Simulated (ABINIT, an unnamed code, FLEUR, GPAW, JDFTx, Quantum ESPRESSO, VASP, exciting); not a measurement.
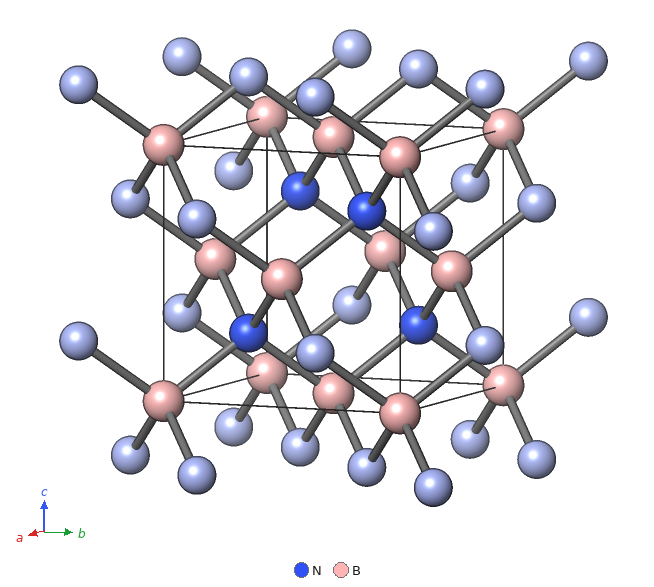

BN, zinc blende type, space group F-43m (No. 216), a = 3.626 Å, b = 3.626 Å, c = 3.626 Å, α = 90.00°, β = 90.00°, γ = 90.00°. The figure gives a ball-and-stick picture of the atoms, viewed slightly off an axis. Thin lines show the conventional unit cell, with boundary atoms drawn in all their periodic places. Periodic images bonded to atoms of the box are shown as well, in fainter colours. The cell is a structure listed in the Materials Project.

One fixed geometry in nine programs or potential sets. Alike in all runs: functional PBE; k mesh 13 × 13 × 13 on the run's cell of 2 atoms; occupations fermi-dirac, width 0.05 eV; no spin polarisation; no spin-orbit coupling. A dash marks a pressure that wasn't computed or isn't reliable.

| program | gap (eV) | pressure (GPa) |
| --- | --- | --- |
| exciting (all-electron) | 4.54 | - |
| VASP (PBE potentials, release 64 N, B) | 4.52 | -0.2 |
| Quantum ESPRESSO (SSSP 1.3 efficiency) | 4.54 | -1.8 |
| unnamed code (unnamed-code PAW soft_1) | 4.53 | -0.6 |
| GPAW (PAW data 1.2.1) | 4.53 | -1.6 |
| FLEUR (all-electron) | 4.53 | - |
| ABINIT (JTH PAW PBE v2.0) | 4.52 | -0.4 |
| JDFTx (PseudoDojo 0.5 standard with smoothed tails) | ? | ? |
| JDFTx (PseudoDojo 0.5 standard) | 4.60 | -0.8 |

### What does JDFTx (PseudoDojo 0.5 standard with smoothed tails) give?

A gap of 4.60 eV and a pressure of -0.7 GPa. The other rows span 4.52 to 4.60 eV and -1.8 to -0.2 GPa.

### Is this cell larger or smaller than the equilibrium cell of this functional?

Larger: all pressures given are negative (-1.8 to -0.2 GPa), so its volume would shrink, by the pressure over the bulk modulus to first order.

Gaps are the least found among the computed k-points; where the band edges lie elsewhere, the true gap is smaller, at times by an eV. Plane-wave pressures hold the error of each finite cutoff.

Notes on single rows: unnamed code (unnamed-code PAW soft_1): the pressure holds a Pulay correction of +0.6 GPa for the finite cutoff; JDFTx (PseudoDojo 0.5 standard): the empty levels aren't tightly converged.

Caveat: semilocal functionals give gaps below the measured ones.

Run times (inputs of 2 atoms): PBE single point in the unnamed code, 0.9 s on one thread. The times give a sense of scale. The hosts were shared, so the times are rough. The unnamed code was a development build. The version of Quantum ESPRESSO was 7.5.
